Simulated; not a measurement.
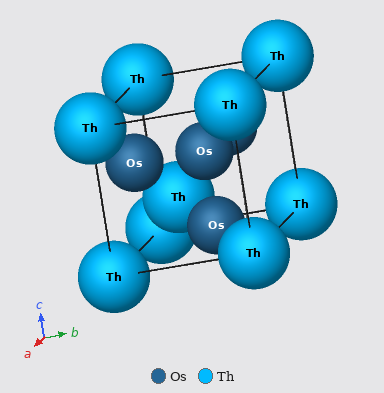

A spheres-only rendering, viewed slightly off an axis. The frame is the simulation cell; atoms at its boundary are shown with their periodic copies.

```
CELL_PARAMETERS angstrom
0.00000 3.89865 3.89865
3.89865 0.00000 3.89865
3.89865 3.89865 0.00000
ATOMIC_POSITIONS crystal
Os 0.62500 0.62500 0.62500
Os 0.12500 0.62500 0.62500
Os 0.62500 0.62500 0.12500
Os 0.62500 0.12500 0.62500
Th 0.00000 0.00000 0.00000
Th 0.25000 0.25000 0.25000
```

All computed values are from DFT, PAW plane waves, r2SCAN. Settings: plane waves up to 500 eV, k-mesh 8×8×8, Fermi-Dirac smearing of 0.1 eV, no spin polarisation.

### Give the Bader charge of each element.

Th +1.66 e; Os -0.83 e.

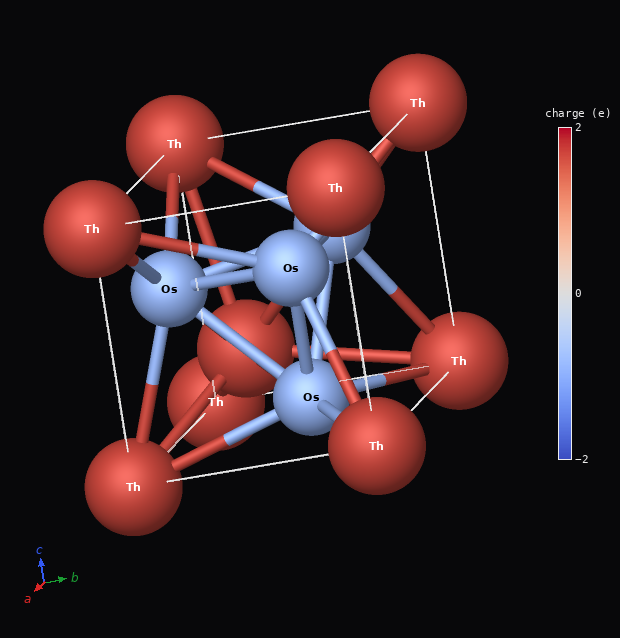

The atoms coloured by those charges.

The model is a structure as deposited in the Crystallography Open Database, scaled to 103.7 % of the listed volume; its atoms and cell weren't optimised. The program was used for an electronic-structure calculation on it.

At this level of theory the cell isn't at rest (stretched, at -8 GPa), so its distances can differ from those at equilibrium, the more so the softer the solid.

The run behind this (6 atoms in its input) took 69 s (wall time) on one thread (processor not recorded). The program was a development build.
